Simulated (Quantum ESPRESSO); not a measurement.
**NaNiO$_{2}$: 7 runs along one coordinate**

System: NaNiO$_{2}$ (C2/m, 4 atoms in the cell).
Method: Kohn-Sham DFT of a periodic cell, LDA, GBRV 1.5 LDA, spin-polarised (Quantum ESPRESSO 7.5).

The 7 runs differ only in the geometry, by an even scaling of the cell at fixed fractional positions. The structure derives from an entry of the Crystallography Open Database.

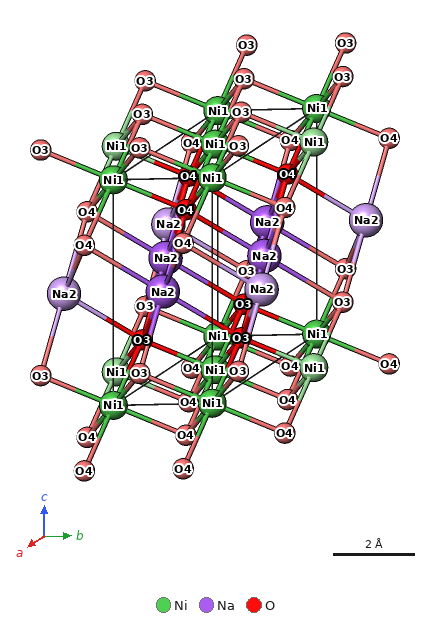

Figure 1. The structure of run 4 (ball-and-stick view of the cell 2 times as large as that of the calculation, set on its symmetry axes, seen at an oblique angle; neighbours outside the cell are drawn fainter; atoms are numbered from 1 in the order of the input). An atom can appear more than once, as a periodic image.

### Input of run 4
```
&CONTROL
  calculation = 'scf'
  prefix = 'pwscf'
  outdir = './tmp'
  pseudo_dir = './pseudo'
  tstress = .true.
  disk_io = 'nowf'
/
&SYSTEM
  ibrav = 0
  nat = 4
  ntyp = 3
  ecutwfc = 45
  ecutrho = 360
  nbnd = 31
  occupations = 'smearing'
  smearing = 'fd'
  degauss = 0.00367493
  nspin = 2
  starting_magnetization(1) = 0.0556
  starting_magnetization(2) = 0
  starting_magnetization(3) = 0
/
&ELECTRONS
  conv_thr = 8d-10
  electron_maxstep = 120
  mixing_beta = 0.3
/
ATOMIC_SPECIES
Ni    58.6934 ni_lda_v1.4.uspp.F.UPF
Na    22.9898 na_lda_v1.5.uspp.F.UPF
O     15.9990 o_lda_v1.2.uspp.F.UPF
CELL_PARAMETERS angstrom
   2.6650000000   -1.4300000000    0.0000000000
   2.6650000000    1.4300000000    0.0000000000
  -1.9576592612    0.0000000000    5.2359975379
ATOMIC_POSITIONS crystal
Ni     0.0000000000    0.0000000000    0.0000000000
Na     0.5000000000    0.5000000000    0.5000000000
O      0.7220000000    0.7220000000    0.2050000000
O      0.2780000000    0.2780000000    0.7950000000
K_POINTS automatic
9 9 4 0 0 0
```

Command:
```bash
OMP_NUM_THREADS=1 mpirun -n 2 pw.x -nk 2 -in pw.in > pw.out
```

Lattice vectors (Å) and fractional positions of run 4:
```
   2.665000   -1.430000    0.000000
   2.665000    1.430000    0.000000
  -1.957659    0.000000    5.235998
Ni  0.000000  0.000000  0.000000
Na  0.500000  0.500000  0.500000
O   0.722000  0.722000  0.205000
O   0.278000  0.278000  0.795000
```

Run 5 differs from it as follows:
```diff
-   2.6650000000   -1.4300000000    0.0000000000
-   2.6650000000    1.4300000000    0.0000000000
-  -1.9576592612    0.0000000000    5.2359975379
+   2.6826495210   -1.4394704747    0.0000000000
+   2.6826495210    1.4394704747    0.0000000000
+  -1.9706242699    0.0000000000    5.2706740289
```

### Results, with one run withheld

```csv
run,volume per atom (Å³),"free energy per atom, from the lowest run given (meV)",pressure (GPa)
1,9.378,0.00,−3.31
2,9.578,5.92,−6.70
3,9.778,15.86,−9.72
4,9.977,29.34,−12.38
5,10.177,?,?
6,10.376,65.32,−16.83
7,10.576,87.14,−18.64
```

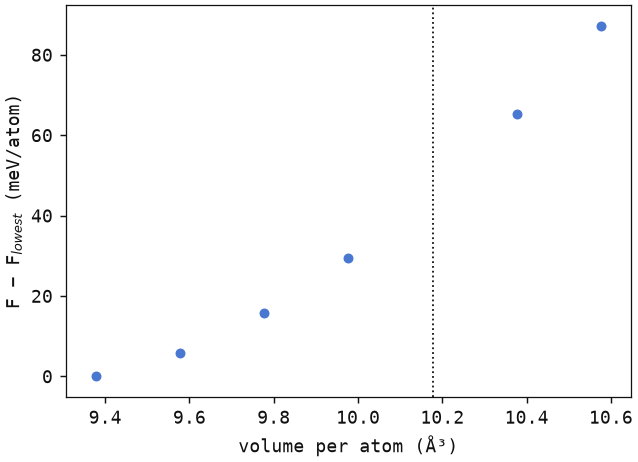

Figure 2. Free energy per atom of the runs given; the dotted line marks run 5.

Estimate the energy of run 5 from the others.

A cubic polynomial in V^(−2/3) (the Birch–Murnaghan form), fitted to the 6 runs given, misses them by at most 0.01 meV per atom. With x = V^(−2/3) − 0.21647 Å⁻², it reads F = 25.786 − 4952.1 x + 2.2005e+05 x² + 4.8123e+05 x³ (meV per atom). At run 5 it gives 46.00 meV per atom, and the run itself gives 45.94. The slope of the fit gives a pressure −dF/dV of −14.50 GPa there, and the run prints −14.75 GPa. The two needn't agree exactly: the fit is approximate, and the printed stress carries an error of its own. The fit has no minimum inside this range.

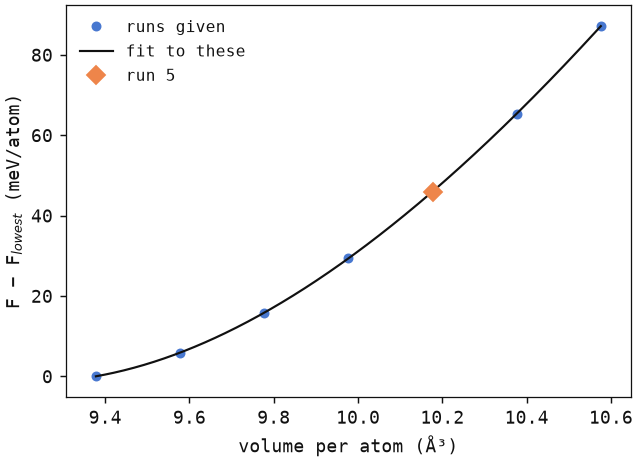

Figure 3. The fit and the withheld run.

### Some lines of the output (run 5)
```
[...]
     total energy              =    -502.93849620 Ry
     total energy              =    -502.93926103 Ry
     total energy              =    -502.93920266 Ry
     total energy              =    -502.93925274 Ry
     total energy              =    -502.93925420 Ry
     total energy              =    -502.93925450 Ry
     total energy              =    -502.93925473 Ry
     total energy              =    -502.93925474 Ry
     total energy              =    -502.93925475 Ry
     the Fermi energy is     8.7511 ev
!    total energy              =    -502.93925475 Ry
     The total energy is F=E-TS. E is the sum of the following terms:
     Computing stress (Cartesian axis) and pressure
          total   stress  (Ry/bohr**3)                   (kbar)     P=     -147.46
```

Timing: 7 timed runs behind this (LDA single point; inputs of 4 atoms) took 67 to 75 s of wall time each (median 71 s), on 2 MPI ranks of Arm Neoverse V2. The hosts were shared with other jobs, which can slow a run.
